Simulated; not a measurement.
## Single-point calculation, with input and output: Sn16O31 (part 2 of 2)

Continued. System: Sn16O31 (defect cell, 47 atoms in the cell). Method: DFT PBE, scalar-relativistic, plane waves, PAW, spin-polarised; cutoff 420 eV, 2×2×1 k-mesh, Gaussian smearing of 0.05 eV, collinear spins. The structure derives from a Materials Project entry.

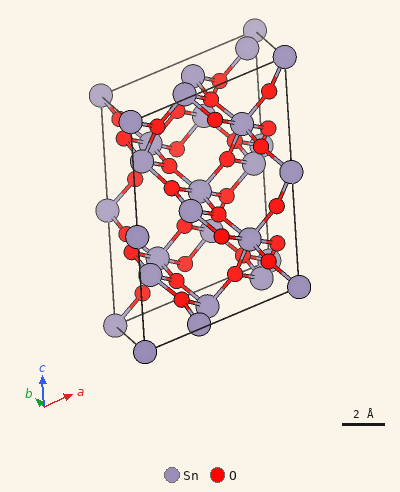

**Figure 1.** The structure as given in the input (ball-and-stick view of the cell of the calculation, seen slightly off an axis).

### Log, continued
```
  k-point 0 ↑: bands = ["-13.5524", "-13.5207", "-13.4949", "-13.4778", "-13.4669", "-13.4513", "-13.4387", "-13.4354", "-13.4200", "-13.3904", "-13.3461", "-13.2895", "-13.2812", "-13.2689", "-13.1954", "-13.1808", "-13.1403", "-13.0581", "-13.0416", "-13.0069", "-12.9719", "-12.8715", "-12.8568", "-12.8511", "-12.8440", "-12.8337", "-12.8318", "-12.8244", "-12.7989", "-12.7814", "-12.7599", "-12.7498", "-12.7481", "-12.7376", "-12.7236", "-12.7186", "-12.7020", "-12.6894", "-12.6871", "-12.6817",
      "-12.6752", "-12.6718", "-12.6677", "-12.6565", "-12.6508", "-12.6490", "-12.6448", "-12.6416", "-12.6390", "-12.6305", "-12.6242", "-12.6162", "-12.6000", "-12.5981", "-12.5862", "-12.5831", "-12.5772", "-12.5718", "-12.5693", "-12.5664", "-12.5612", "-12.5604", "-12.5568", "-12.5554", "-12.5490", "-12.5469", "-12.5453", "-12.5426", "-12.5348", "-12.5337", "-12.5312", "-12.5258", "-12.5227", "-12.5209", "-12.5179", "-12.5164", "-12.5089", "-12.4991", "-12.4966", "-12.4932",
      "-11.4016", "-10.6862", "-10.6311", "-10.3064", "-10.3001", "-10.2550", "-10.1936", "-10.1664", "-10.0386", "-9.7635", "-9.7254", "-9.6719", "-9.6409", "-9.6382", "-9.5437", "-9.4557", "-9.4096", "-9.3679", "-8.9724", "-8.7773", "-8.5947", "-8.5262", "-8.3826", "-8.3803", "-8.3467", "-8.3171", "-8.2816", "-8.1670", "-7.9987", "-7.9133", "-7.8799", "-0.6239", "-0.4858", "-0.0505", "0.0152", "0.2694", "0.4881", "0.5487", "0.6263", "0.6840",
      "0.8310", "1.1477", "1.3192", "1.4011", "1.5541", "2.0166", "2.2050", "2.2231", "2.2317", "2.4654", "2.6970", "2.7242", "2.8317", "3.1245", "3.2162", "3.3001", "3.3154", "3.4639", "3.4835", "3.5086", "3.5312", "3.5746", "3.7693", "3.8148", "3.9259", "3.9814", "3.9914", "4.0051", "4.0245", "4.0929", "4.1651", "4.1841", "4.2529", "4.3073", "4.3792", "4.5976", "4.6997", "4.7969", "4.8808", "5.2100",
      "5.3515", "5.4557", "5.6272", "5.6371", "5.6548", "5.6931", "5.7141", "5.7242", "5.7897", "5.8114", "5.8209", "5.8732", "5.8979", "5.9164", "5.9787", "6.0347", "6.0801", "6.0906", "6.1270", "6.1600", "6.1605", "6.1920", "6.2207", "6.2281", "6.2430", "6.2562", "6.2618", "6.2728", "6.3083", "6.3316", "6.3777", "6.4355", "6.4518", "6.4822", "6.5158", "6.5198", "6.6004", "6.6085", "6.6113", "6.6648",
      "6.7000", "6.7473", "6.8503", "6.8625", "7.6217", "9.6416", "10.4783", "10.9147", "11.6303", "11.6852", "11.9992", "12.0252", "12.1781", "12.3079", "12.6155", "12.6337", "12.8753", "13.0411", "13.5120", "13.7082", "13.9342", "14.2202"]
  k-point 1 ↑: bands = ["-13.6105", "-13.5848", "-13.5188", "-13.5088", "-13.4572", "-13.4482", "-13.4312", "-13.4190", "-13.3473", "-13.3415", "-13.2885", "-13.2847", "-13.2222", "-13.1934", "-13.1661", "-13.1484", "-13.1465", "-13.0788", "-13.0071", "-12.9926", "-12.9844", "-12.9636", "-12.9562", "-12.9487", "-12.9280", "-12.8914", "-12.7978", "-12.7902", "-12.7828", "-12.7726", "-12.7519", "-12.7393", "-12.7340", "-12.7289", "-12.7246", "-12.7169", "-12.7046", "-12.6979", "-12.6978", "-12.6913",
      "-12.6844", "-12.6770", "-12.6644", "-12.6553", "-12.6531", "-12.6493", "-12.6413", "-12.6327", "-12.6282", "-12.6190", "-12.6141", "-12.6097", "-12.6083", "-12.6032", "-12.5989", "-12.5890", "-12.5816", "-12.5785", "-12.5684", "-12.5668", "-12.5646", "-12.5577", "-12.5536", "-12.5492", "-12.5466", "-12.5446", "-12.5430", "-12.5376", "-12.5359", "-12.5304", "-12.5298", "-12.5262", "-12.5249", "-12.5227", "-12.5141", "-12.5125", "-12.5006", "-12.4984", "-12.4948", "-12.4924",
      "-11.1190", "-11.0313", "-10.5669", "-10.5033", "-10.2144", "-10.1967", "-10.1305", "-10.0971", "-10.0863", "-9.9170", "-9.7286", "-9.6464", "-9.5917", "-9.4974", "-9.3740", "-9.3429", "-9.1926", "-9.1513", "-9.1303", "-9.1063", "-9.0186", "-8.8544", "-8.8039", "-8.4191", "-8.0931", "-8.0488", "-8.0171", "-7.9744", "-7.9634", "-7.9163", "-7.8968", "-0.6150", "-0.5914", "-0.1186", "-0.0061", "0.1066", "0.1983", "0.3997", "0.5733", "0.9821",
      "1.0480", "1.1652", "1.2728", "1.3144", "1.4414", "2.1329", "2.1747", "2.5261", "2.6738", "2.6932", "2.7094", "2.7776", "2.8392", "2.9718", "2.9908", "3.0390", "3.0924", "3.1693", "3.3550", "3.3659", "3.3851", "3.5234", "3.6899", "3.7886", "3.8637", "4.0508", "4.1829", "4.3715", "4.4391", "4.4690", "4.5842", "4.6258", "4.6819", "4.7354", "4.7747", "4.8313", "4.8708", "4.9883", "5.0841", "5.0974",
      "5.1345", "5.1924", "5.2105", "5.2420", "5.3047", "5.3261", "5.3854", "5.3992", "5.4885", "5.5298", "5.5965", "5.7280", "5.7496", "5.8336", "5.8982", "5.9193", "5.9799", "6.0717", "6.0946", "6.1519", "6.1767", "6.1880", "6.2103", "6.2232", "6.2558", "6.2710", "6.2919", "6.3426", "6.4069", "6.4307", "6.4579", "6.4724", "6.4809", "6.4984", "6.5145", "6.5362", "6.5839", "6.6118", "6.6197", "6.6236",
      "6.7047", "6.7215", "6.8273", "6.8753", "8.3662", "9.8527", "10.7036", "10.7773", "11.1656", "11.5017", "11.9361", "12.0325", "12.2265", "12.3467", "12.7077", "12.9440", "12.9882", "12.9948", "13.3867", "13.4935", "13.8830", "14.1978"]
  k-point 2 ↑: bands = ["-13.6150", "-13.5855", "-13.5060", "-13.5002", "-13.4598", "-13.4515", "-13.4427", "-13.4246", "-13.3315", "-13.3067", "-13.2908", "-13.2813", "-13.2360", "-13.2298", "-13.1744", "-13.1512", "-13.1466", "-13.1041", "-13.0122", "-12.9999", "-12.9749", "-12.9630", "-12.9574", "-12.9341", "-12.9252", "-12.8530", "-12.7978", "-12.7843", "-12.7779", "-12.7682", "-12.7525", "-12.7429", "-12.7354", "-12.7260", "-12.7173", "-12.7158", "-12.7062", "-12.7036", "-12.6982", "-12.6932",
      "-12.6835", "-12.6786", "-12.6667", "-12.6554", "-12.6532", "-12.6479", "-12.6368", "-12.6329", "-12.6296", "-12.6246", "-12.6203", "-12.6162", "-12.6110", "-12.6041", "-12.6004", "-12.5949", "-12.5889", "-12.5733", "-12.5682", "-12.5648", "-12.5612", "-12.5549", "-12.5535", "-12.5490", "-12.5464", "-12.5436", "-12.5410", "-12.5399", "-12.5347", "-12.5337", "-12.5319", "-12.5273", "-12.5214", "-12.5198", "-12.5150", "-12.5110", "-12.5014", "-12.4992", "-12.4948", "-12.4927",
      "-11.1194", "-11.0266", "-10.5654", "-10.5331", "-10.1930", "-10.1706", "-10.1178", "-10.0948", "-10.0911", "-9.9569", "-9.7316", "-9.6566", "-9.5915", "-9.5059", "-9.4047", "-9.3288", "-9.1856", "-9.1691", "-9.1097", "-9.0276", "-9.0272", "-8.8743", "-8.8032", "-8.3759", "-8.1242", "-8.0971", "-8.0228", "-7.9862", "-7.9422", "-7.9063", "-7.8966", "-0.6145", "-0.5872", "-0.0494", "0.0109", "0.0860", "0.2449", "0.4714", "0.5273", "0.8300",
      "1.0314", "1.0688", "1.1516", "1.4339", "1.5456", "2.1336", "2.1886", "2.5309", "2.6589", "2.7284", "2.7863", "2.8345", "2.8789", "2.9284", "2.9362", "3.0265", "3.0686", "3.1444", "3.2528", "3.3406", "3.3838", "3.5964", "3.7409", "3.8270", "3.9144", "4.0731", "4.1572", "4.3329", "4.3748", "4.4705", "4.5812", "4.6261", "4.6840", "4.7046", "4.7781", "4.7999", "4.8687", "5.0226", "5.0241", "5.0736",
      "5.1214", "5.1326", "5.1583", "5.2622", "5.3108", "5.3472", "5.3866", "5.4262", "5.4323", "5.5886", "5.6202", "5.7510", "5.7720", "5.8460", "5.8953", "5.9561", "5.9912", "6.0880", "6.1218", "6.1446", "6.1493", "6.1763", "6.1997", "6.2131", "6.2314", "6.2688", "6.3211", "6.3574", "6.4232", "6.4465", "6.4620", "6.4730", "6.4883", "6.5125", "6.5176", "6.5504", "6.5703", "6.6027", "6.6218", "6.6261",
      "6.7025", "6.7225", "6.8321", "6.8745", "8.3626", "9.8100", "10.4891", "10.7400", "11.2485", "11.5952", "11.8338", "12.1348", "12.4092", "12.5486", "12.6818", "12.9070", "12.9515", "12.9909", "13.3527", "13.5075", "14.0265", "14.1289"]
  k-point 3 ↓: bands = ["-13.6758", "-13.6183", "-13.5207", "-13.5085", "-13.4602", "-13.4481", "-13.3832", "-13.3812", "-13.3025", "-13.2880", "-13.2694", "-13.2316", "-13.2172", "-13.1979", "-13.1826", "-13.1454", "-13.1043", "-13.0990", "-13.0574", "-13.0327", "-13.0063", "-12.9679", "-12.9224", "-12.9096", "-12.8796", "-12.8593", "-12.8453", "-12.8315", "-12.8196", "-12.7985", "-12.7725", "-12.7612", "-12.7506", "-12.7482", "-12.7286", "-12.7271", "-12.7189", "-12.7101", "-12.7085", "-12.6999",
      "-12.6910", "-12.6773", "-12.6717", "-12.6645", "-12.6601", "-12.6564", "-12.6542", "-12.6505", "-12.6405", "-12.6280", "-12.6174", "-12.6108", "-12.6003", "-12.5893", "-12.5806", "-12.5773", "-12.5759", "-12.5729", "-12.5669", "-12.5638", "-12.5627", "-12.5579", "-12.5554", "-12.5547", "-12.5453", "-12.5440", "-12.5419", "-12.5374", "-12.5330", "-12.5289", "-12.5272", "-12.5212", "-12.5182", "-12.5144", "-12.5119", "-12.5046", "-12.5012", "-12.4968", "-12.4906", "-12.4789",
      "-10.7761", "-10.7531", "-10.6766", "-10.6391", "-10.6102", "-10.4456", "-10.1686", "-10.0988", "-9.7656", "-9.7260", "-9.6722", "-9.6387", "-9.6358", "-9.5624", "-9.4550", "-9.4210", "-9.3717", "-9.2660", "-9.2577", "-8.9742", "-8.7184", "-8.6583", "-8.5861", "-8.4808", "-8.3637", "-8.3201", "-8.2845", "-7.9925", "-7.9093", "-7.6709", "-7.6139", "-0.6226", "-0.4986", "-0.2788", "-0.2471", "-0.0305", "0.0468", "0.3452", "0.5189", "1.0491",
      "1.3003", "1.3631", "1.4687", "1.4855", "1.5901", "1.8437", "1.9693", "2.2267", "2.3400", "2.4143", "2.4902", "2.6892", "2.7229", "3.1361", "3.4078", "3.4832", "3.5082", "3.5421", "3.5751", "3.5913", "3.7603", "3.8663", "3.9220", "3.9887", "4.0441", "4.1005", "4.1267", "4.1663", "4.1813", "4.1865", "4.2484", "4.3083", "4.3662", "4.5304", "4.6751", "4.6959", "4.7772", "4.8536", "4.9162", "4.9956",
      "5.0727", "5.2799", "5.3374", "5.3718", "5.4736", "5.5360", "5.5885", "5.6565", "5.6789", "5.7547", "5.7615", "5.7783", "5.8237", "5.8441", "5.8582", "5.9082", "5.9142", "5.9761", "6.0168", "6.0326", "6.0707", "6.0850", "6.1110", "6.1179", "6.1327", "6.1584", "6.1776", "6.2206", "6.2730", "6.3126", "6.3318", "6.3728", "6.3972", "6.4393", "6.4729", "6.5092", "6.5294", "6.6171", "6.7083", "6.7443",
      "6.7501", "6.7938", "6.8485", "6.8682", "8.5940", "10.2511", "10.4461", "11.1501", "11.2878", "11.3630", "11.5675", "11.7529", "12.0749", "12.4384", "12.7467", "12.8895", "13.0392", "13.0825", "13.3620", "13.7184", "13.9767", "14.2191"]
--- Löwdin populations: 47 sites ---
  site symbol       q [e]    m [muB]
     0     Sn     12.2469    -0.0000
     1     Sn     12.5164     0.0000
     2     Sn     12.5114     0.0000
     3     Sn     12.2527    -0.0000
     4     Sn     12.2491    -0.0000
     5     Sn     12.2582    -0.0000
     6     Sn     12.2530    -0.0000
     7     Sn     12.2475    -0.0000
     8     Sn     12.2463    -0.0000
     9     Sn     12.2490    -0.0000
    10     Sn     12.2666     0.0000
    11     Sn     12.2492    -0.0000
    12     Sn     12.2493    -0.0000
    13     Sn     12.4494     0.0000
    14     Sn     12.2631     0.0000
    15     Sn     12.2446    -0.0000
    16      O      6.8141    -0.0000
    17      O      6.8138     0.0000
    18      O      6.8101     0.0000
    19      O      6.8138    -0.0000
    20      O      6.8112     0.0000
    21      O      6.8147    -0.0000
    22      O      6.8108     0.0000
    23      O      6.8147     0.0000
    24      O      6.7945    -0.0000
    25      O      6.7935    -0.0000
    26      O      6.8124     0.0000
    27      O      6.8129     0.0000
    28      O      6.8107     0.0000
    29      O      6.8127     0.0000
    30      O      6.8126     0.0000
    31      O      6.8132     0.0000
    32      O      6.8027     0.0000
    33      O      6.8063     0.0000
    34      O      6.8068     0.0000
    35      O      6.8035     0.0000
    36      O      6.8112     0.0000
    37      O      6.8116     0.0000
    38      O      6.8127     0.0000
    39      O      6.8107     0.0000
    40      O      6.8062     0.0000
    41      O      6.8064     0.0000
    42      O      6.8111     0.0000
    43      O      6.8123     0.0000
    44      O      6.8105     0.0000
    45      O      6.8117     0.0000
    46      O      6.8129     0.0000
  spilling = 0.005232 (of n_electrons = 410.000000)
--- Band densities, each state counted as filled ---
  window                                       electrons  max residual (eV)  cut levels
  e_range: [-1.12, -0.51]            0.750000 + 0.750000             1.4e-6           0
  e_range: [0.51, 1.12]              0.750000 + 0.750000             1.3e-6           0
  e_range: [-1.53, -0.49]            1.000000 + 1.000000             1.4e-6           0
  e_range: [4.2, 5.13]               4.000000 + 4.000000             2.9e-6           0
```

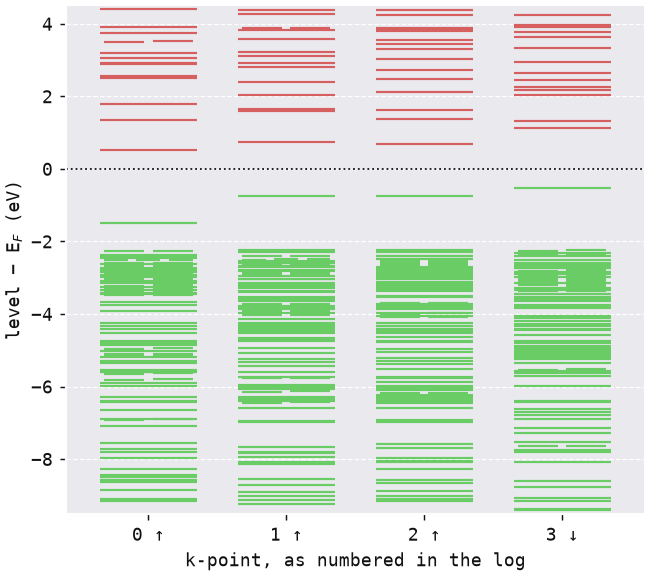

**Figure 2.** Kohn–Sham levels near the Fermi level (dotted) at the few k-points that the log prints; levels within 0.02 eV of each other stand side by side. Among these points the highest filled and lowest empty levels are 1.05 eV apart, which is the gap on the mesh.

The run behind this (47 atoms in its input, 3 SCF iterations) took 3.4 min of wall time on 4 threads of Arm Neoverse V1, with a peak memory of 4.4 GiB. The command was `dft run input.yaml --threads 4 --pin off --max-ram 10240MiB --backend cpu --events-out ev --progress --plain --runs-dir out`. The host was shared, so the time is rough. The program was a development build.
